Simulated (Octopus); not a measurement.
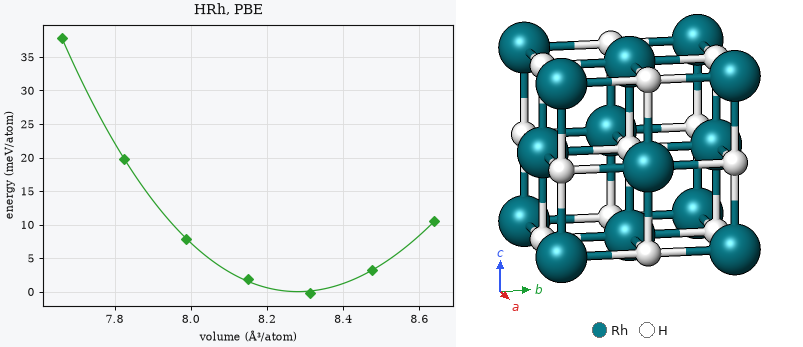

Plotted: energy against volume for HRh, space group Fm-3m (No. 225). The conventional cell is drawn beside the plot.

The given structure:
```
Rh H
1.0
     0.00000    2.01248    2.01248
     2.01248    0.00000    2.01248
     2.01248    2.01248    0.00000
Rh H
1 1
Direct
  0.00000 0.00000 0.00000
  0.50000 0.50000 0.50000
```

How it was computed, with Octopus 16.4: DFT on a real-space grid with pseudopotentials, no spin polarisation; energies at scaled volumes of the given cell, shape and fractions fixed, counted from the fit's minimum, third-order Birch-Murnaghan fit. Level: PBE.

k mesh 11×11×11; occupations Fermi–Dirac; smearing width 0.05 eV; potentials pseudodojo_pbe; program settings grid points 22,22,22.

This calculation gives: equilibrium volume 8.28 Å³/atom and bulk modulus 232 GPa.

Now Rh is replaced by Rb on all its sites, which gives RbH in the same structure. The second calculation uses k mesh 8×8×8. Predict the effect.

The equilibrium volume rises from 8.28 to 27.69 Å³/atom (+234 %) and the bulk modulus falls from 232 to 11 GPa (−95 %).

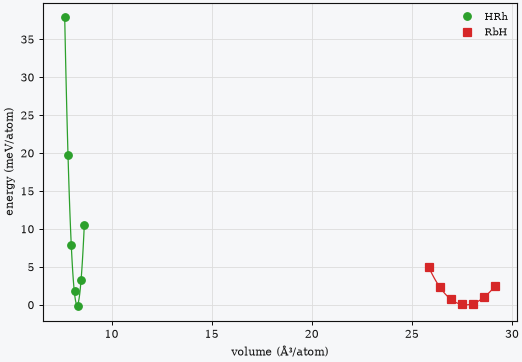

The two results together.

V0 and the bulk modulus come from third-order Birch–Murnaghan fits.

Run times: 16 timed runs behind this (PBE equation of state; inputs of 2 atoms) took 2.1 to 26 min of wall time each (median 3.4 min), on one thread of Arm Neoverse V1 or Intel Xeon Platinum 8488C (Sapphire Rapids). The hosts were shared, so the times are rough.
